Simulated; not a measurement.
## Single-point calculation, with input and output: Pt5Se12 (part 2 of 2)

The same run, continued: Pt5Se12 (slab, 17 atoms in the cell); DFT PBEsol, scalar-relativistic, plane waves, PAW, no spin polarisation; cutoff 420 eV, 9×5×1 k-mesh, Gaussian smearing of 0.1 eV. The structure derives from an entry of the Crystallography Open Database. It belongs to a series of runs on one base structure; here: (1 0 2) slab cut from the bulk.

Geometry of the input (Å; fractional positions):
```
3.7607  0.0000  0.0000
0.0000  8.1290  0.0000
0.0000  0.0000  26.1246
Se 0.0000  0.3073  0.2871
Se 0.5000  0.0137  0.3400
Pt 0.5000  0.3210  0.3508
Se 0.5000  0.6284  0.3617
Se 0.0000  0.3348  0.4146
Pt 0.0000  0.6421  0.4254
Se 0.0000  0.9494  0.4363
Se 0.5000  0.6558  0.4892
Pt 0.5000  0.9631  0.5000
Se 0.5000  0.2704  0.5108
Se 0.0000  0.9768  0.5637
Pt 0.0000  0.2842  0.5746
Se 0.0000  0.5915  0.5854
Se 0.5000  0.2979  0.6383
Pt 0.5000  0.6052  0.6492
Se 0.5000  0.9125  0.6600
Se 0.0000  0.6189  0.7129
```

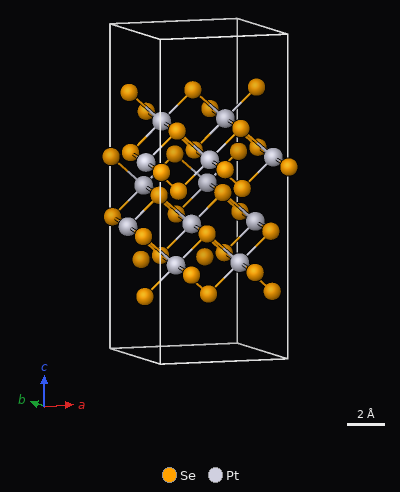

Fig. 1: The input geometry (ball-and-stick view of the 2 × 1 repeat of the cell, with the vacuum cut short, seen slightly off an axis). An atom can appear more than once, as a periodic image.

## Log, continued
```
--- Per-component energies (eV) ---
  E_band       = -8402.616648
  E_kinetic    = 4594.476321
  E_local      = -377016.833036  (includes V_loc(G=0)·N_el)
  E_nonlocal   = -6085.693604
  E_hartree    = 185823.501213
  E_xc         = -2533.497737
  E_vxc        = -2678.462080  (∫ρ·V_xc dr)
  E_paw        = -69006.282784  (= ΣΔE_a)
  E_vpaw       = 1136.837825  (= ΣTr[D̂ρ^β])
  E_aug_tail   = -0.006310  (compensation charges beyond the density's cutoff)
  E_efield     = 0.000000  (sawtooth field / dipole correction)
  E_vefield    = 0.000000  (∫n·V_field dr)
  E_ewald      = 137198.073617
  E_core_change = 13.536311  (= ΣΔE_core)
  E_smearing   = -0.053805  (= −TS)
  E_closure    = 0.000000  (closes the sum)
  Σ components = -127012.779812   (vs F -127012.779812, Δ=0.00e0)
--- Forces (eV/Å), atoms counted from 1 ---
  atom   1  Se     0.00000000    -0.10581338     0.59586333
  atom   2  Se     0.00000000     0.54310210     0.17616723
  atom   3  Pt    -0.00000000    -0.58031960     0.00757794
  atom   4  Se     0.00000000     0.24540129     0.00777123
  atom   5  Se    -0.00000000     0.03301941    -0.24145687
  atom   6  Pt    -0.00000000    -0.24819778    -0.01261634
  atom   7  Se    -0.00000000     0.10155192    -0.66264364
  atom   8  Se     0.00000000     0.18572044    -0.03784745
  atom   9  Pt    -0.00000000    -0.00000241     0.00000048
  atom  10  Se    -0.00000000    -0.18571892     0.03784546
  atom  11  Se     0.00000000    -0.10155548     0.66264395
  atom  12  Pt     0.00000000     0.24819956     0.01262048
  atom  13  Se     0.00000000    -0.03301751     0.24145635
  atom  14  Se    -0.00000000    -0.24539951    -0.00777150
  atom  15  Pt     0.00000000     0.58031854    -0.00757875
  atom  16  Se    -0.00000000    -0.54310338    -0.17616611
  atom  17  Se    -0.00000000     0.10581573    -0.59586473
  max |Σ_I F_I| component: 1.06e-6 eV/Å
--- Stress (GPa, compression-positive) ---
       -1.891849      -0.000000      -0.000000
       -0.000000      -1.222128      -0.047569
       -0.000000      -0.047569      -0.975303
  P = ⅓ Tr σ = -1.3631 GPa (-13.631 kbar)
--- Band table (eV; the first three rows and the last of 15) ---
  k-point 0: bands = ["-97.0087", "-97.0087", "-96.8189", "-96.8189", "-96.8137", "-51.2254", "-51.2254", "-51.2237", "-51.2237", "-51.1127", "-51.1127", "-51.0646", "-51.0408", "-51.0408", "-51.0336", "-51.0200", "-51.0200", "-50.9216", "-50.9091", "-50.9091", "-46.2678", "-46.2671", "-46.2665", "-46.2645", "-46.2559", "-46.2553", "-46.2424", "-46.2416", "-46.2416", "-46.2412", "-46.1814", "-46.1813", "-46.1811", "-46.1790", "-46.1787", "-46.1777", "-46.1770", "-46.1760", "-46.1759", "-46.1753",
      "-46.1280", "-46.1280", "-46.1214", "-46.1214", "-46.1191", "-46.1191", "-46.1094", "-46.1094", "-46.1067", "-46.1067", "-46.0592", "-46.0592", "-46.0581", "-46.0581", "-46.0291", "-46.0291", "-46.0264", "-46.0264", "-46.0157", "-46.0157", "-45.4875", "-45.4875", "-45.4822", "-45.4822", "-45.4063", "-45.4063", "-45.3824", "-45.3824", "-45.3818", "-45.3818", "-45.3693", "-45.3693", "-45.3529", "-45.3529", "-45.3042", "-45.3042", "-45.2759", "-45.2759", "-45.2594", "-45.2594",
      "-13.0371", "-12.3835", "-11.8365", "-11.7726", "-11.4258", "-11.1877", "-11.1237", "-10.6515", "-10.5761", "-10.4591", "-9.8505", "-9.7238", "-4.6382", "-4.3304", "-4.3042", "-4.0060", "-3.9406", "-3.7801", "-3.7595", "-3.5721", "-3.4323", "-3.3825", "-3.2411", "-3.2184", "-3.1130", "-3.0719", "-2.9338", "-1.8994", "-1.8328", "-1.7924", "-1.6332", "-1.5580", "-1.4384", "-1.3945", "-1.3529", "-1.2763", "-1.0363", "-1.0091", "-0.9326", "-0.8003",
      "-0.6956", "-0.5901", "-0.5202", "-0.2528", "-0.1170", "-0.0322", "0.3384", "0.6267", "0.7452", "0.7863", "0.9540", "1.0228", "1.0709", "1.2537", "1.3686", "1.4972", "1.5760", "1.9087", "2.3529", "2.3642", "2.4343", "2.4870", "2.7946", "2.9366", "2.9904", "3.2994", "3.5043", "3.6826", "3.7932", "3.8869", "4.2680", "4.6167", "4.7142", "6.4012", "6.5477", "6.5538", "6.9636", "7.0406", "7.0883", "7.6253",
      "7.6948", "7.8274", "8.0502", "8.0744", "8.2176", "8.3784", "8.8922", "8.9383", "9.1999", "9.4005"]
  k-point 1: bands = ["-97.0087", "-97.0087", "-96.8189", "-96.8189", "-96.8137", "-51.2254", "-51.2254", "-51.2237", "-51.2237", "-51.1127", "-51.1127", "-51.0646", "-51.0408", "-51.0408", "-51.0336", "-51.0200", "-51.0200", "-50.9216", "-50.9091", "-50.9091", "-46.2678", "-46.2671", "-46.2665", "-46.2645", "-46.2559", "-46.2552", "-46.2424", "-46.2416", "-46.2416", "-46.2412", "-46.1814", "-46.1813", "-46.1808", "-46.1790", "-46.1787", "-46.1778", "-46.1770", "-46.1762", "-46.1759", "-46.1752",
      "-46.1280", "-46.1280", "-46.1214", "-46.1214", "-46.1191", "-46.1191", "-46.1094", "-46.1094", "-46.1067", "-46.1067", "-46.0592", "-46.0592", "-46.0581", "-46.0581", "-46.0291", "-46.0291", "-46.0264", "-46.0264", "-46.0157", "-46.0157", "-45.4875", "-45.4875", "-45.4822", "-45.4822", "-45.4063", "-45.4063", "-45.3824", "-45.3824", "-45.3818", "-45.3818", "-45.3693", "-45.3693", "-45.3529", "-45.3529", "-45.3042", "-45.3042", "-45.2759", "-45.2759", "-45.2594", "-45.2594",
      "-12.9716", "-12.3540", "-12.1096", "-11.6075", "-11.4205", "-11.2795", "-11.0113", "-10.7233", "-10.5562", "-10.4413", "-9.8541", "-9.7451", "-4.6596", "-4.2227", "-4.1631", "-3.8859", "-3.8799", "-3.7619", "-3.7581", "-3.5895", "-3.3625", "-3.3029", "-3.2455", "-3.1919", "-3.1166", "-2.9188", "-2.8890", "-2.1138", "-1.9763", "-1.7635", "-1.6448", "-1.5340", "-1.4747", "-1.4632", "-1.4090", "-1.3814", "-1.3148", "-1.0493", "-0.8860", "-0.7365",
      "-0.5909", "-0.5146", "-0.4828", "-0.2929", "-0.2644", "-0.0683", "0.3320", "0.3772", "0.5937", "0.7697", "0.8010", "0.9479", "1.1010", "1.1411", "1.2562", "1.3479", "1.6003", "1.7016", "2.1037", "2.2696", "2.3409", "2.4689", "2.7323", "3.0541", "3.5206", "3.7524", "3.7529", "3.9295", "4.0434", "4.1201", "4.2472", "4.5984", "4.6926", "6.5927", "6.6377", "6.8197", "6.9798", "7.1338", "7.2369", "7.6685",
      "7.7289", "7.8429", "8.0564", "8.2558", "8.3114", "8.4653", "8.5989", "8.8694", "9.0560", "9.2959"]
  k-point 2: bands = ["-97.0087", "-97.0087", "-96.8189", "-96.8189", "-96.8137", "-51.2254", "-51.2254", "-51.2237", "-51.2237", "-51.1127", "-51.1127", "-51.0646", "-51.0408", "-51.0408", "-51.0336", "-51.0200", "-51.0200", "-50.9216", "-50.9091", "-50.9091", "-46.2678", "-46.2671", "-46.2665", "-46.2645", "-46.2559", "-46.2552", "-46.2424", "-46.2416", "-46.2416", "-46.2412", "-46.1814", "-46.1813", "-46.1800", "-46.1793", "-46.1786", "-46.1782", "-46.1769", "-46.1766", "-46.1759", "-46.1752",
      "-46.1281", "-46.1281", "-46.1214", "-46.1214", "-46.1191", "-46.1191", "-46.1094", "-46.1094", "-46.1067", "-46.1067", "-46.0592", "-46.0592", "-46.0581", "-46.0581", "-46.0291", "-46.0291", "-46.0264", "-46.0264", "-46.0157", "-46.0157", "-45.4875", "-45.4875", "-45.4822", "-45.4822", "-45.4063", "-45.4063", "-45.3824", "-45.3824", "-45.3818", "-45.3818", "-45.3693", "-45.3693", "-45.3529", "-45.3529", "-45.3042", "-45.3042", "-45.2759", "-45.2759", "-45.2594", "-45.2594",
      "-12.7842", "-12.5071", "-12.1938", "-11.6920", "-11.3500", "-11.2460", "-10.9264", "-10.8600", "-10.5032", "-10.4461", "-9.8585", "-9.7812", "-4.6688", "-3.9934", "-3.9621", "-3.8515", "-3.7554", "-3.6134", "-3.5856", "-3.5411", "-3.3350", "-3.2657", "-3.2509", "-3.1242", "-3.0817", "-2.8875", "-2.6160", "-2.2625", "-2.2143", "-1.9650", "-1.8412", "-1.7542", "-1.6406", "-1.5412", "-1.5030", "-1.4313", "-1.3423", "-1.0695", "-0.8477", "-0.7512",
      "-0.6573", "-0.4950", "-0.4143", "-0.1902", "-0.1401", "-0.0405", "0.1632", "0.2178", "0.3139", "0.4415", "0.5930", "0.6504", "0.9927", "1.1266", "1.2181", "1.2552", "1.4049", "1.5831", "1.8546", "2.1790", "2.3165", "2.5118", "2.7632", "3.6819", "3.7064", "3.9636", "4.1158", "4.2181", "4.2577", "4.4680", "4.5094", "4.6495", "4.6876", "6.8402", "6.9294", "7.1468", "7.1827", "7.3126", "7.5776", "7.6291",
      "7.8171", "7.9243", "8.1004", "8.2426", "8.4417", "8.4630", "8.5865", "8.7255", "9.0155", "9.1150"]
  k-point 14: bands = ["-97.0086", "-97.0086", "-96.8188", "-96.8188", "-96.8136", "-51.2294", "-51.2294", "-51.2251", "-51.2250", "-51.1124", "-51.1124", "-51.0643", "-51.0464", "-51.0464", "-51.0393", "-51.0197", "-51.0197", "-50.9214", "-50.9088", "-50.9088", "-46.2675", "-46.2673", "-46.2663", "-46.2650", "-46.2555", "-46.2554", "-46.2421", "-46.2417", "-46.2415", "-46.2413", "-46.1818", "-46.1817", "-46.1797", "-46.1790", "-46.1782", "-46.1779", "-46.1769", "-46.1764", "-46.1760", "-46.1753",
      "-46.1278", "-46.1278", "-46.1214", "-46.1214", "-46.1192", "-46.1192", "-46.1099", "-46.1099", "-46.1063", "-46.1063", "-46.0589", "-46.0589", "-46.0583", "-46.0583", "-46.0288", "-46.0288", "-46.0267", "-46.0267", "-46.0155", "-46.0155", "-45.4872", "-45.4872", "-45.4823", "-45.4823", "-45.4063", "-45.4063", "-45.3827", "-45.3827", "-45.3814", "-45.3814", "-45.3695", "-45.3695", "-45.3527", "-45.3527", "-45.3043", "-45.3043", "-45.2759", "-45.2759", "-45.2592", "-45.2592",
      "-11.6315", "-11.4486", "-11.4065", "-11.2913", "-11.2137", "-11.1456", "-11.0805", "-11.0592", "-10.1918", "-10.1916", "-9.9339", "-9.9332", "-4.6432", "-4.5313", "-4.3001", "-4.2285", "-4.0009", "-3.7329", "-3.4583", "-3.2959", "-3.2649", "-3.1249", "-2.8975", "-2.8633", "-2.7427", "-2.6418", "-2.5303", "-2.3939", "-2.2745", "-2.1901", "-2.0828", "-1.8855", "-1.8022", "-1.7446", "-1.5468", "-1.4006", "-1.3907", "-1.1310", "-1.0598", "-0.9758",
      "-0.9645", "-0.9187", "-0.8367", "-0.7944", "-0.7483", "-0.7225", "-0.6167", "-0.5568", "-0.4563", "-0.3713", "-0.2606", "-0.1945", "-0.0172", "0.0419", "0.2706", "0.2919", "0.4636", "0.9045", "1.0172", "1.5792", "1.8105", "2.0625", "2.0749", "3.3701", "3.5054", "3.7192", "3.7602", "4.0844", "4.3870", "4.4219", "4.5465", "4.6466", "4.7515", "7.0695", "7.2609", "7.4170", "7.5210", "7.9760", "8.2739", "8.2877",
      "8.6646", "8.7865", "8.9962", "9.0629", "9.2714", "9.4062", "9.6532", "9.7389", "9.9958", "10.0632"]
```

## Summary

- outcome: converged
- electrons treated: 282
- free energy: −127012.7798 eV
- work function, top face: 5.59 eV
- work function, bottom face: 5.59 eV
- Fermi energy: 2.158 eV
- gap on the k-point mesh: none (metallic)
- work function (upper face): 5.59 eV
- largest force (length of the vector): 0.670 eV/Å
- hardware: 4 threads of Intel Xeon (Granite Rapids), 32 GiB of memory available, shared host
- wall time: 45 s (CPU time 2.9 min)
- peak memory: 3.5 GiB

## Remarks

Warnings of the run: the exchange-correlation potential is rough where the density is thin. Spin–orbit coupling is left out, which matters for Pt.
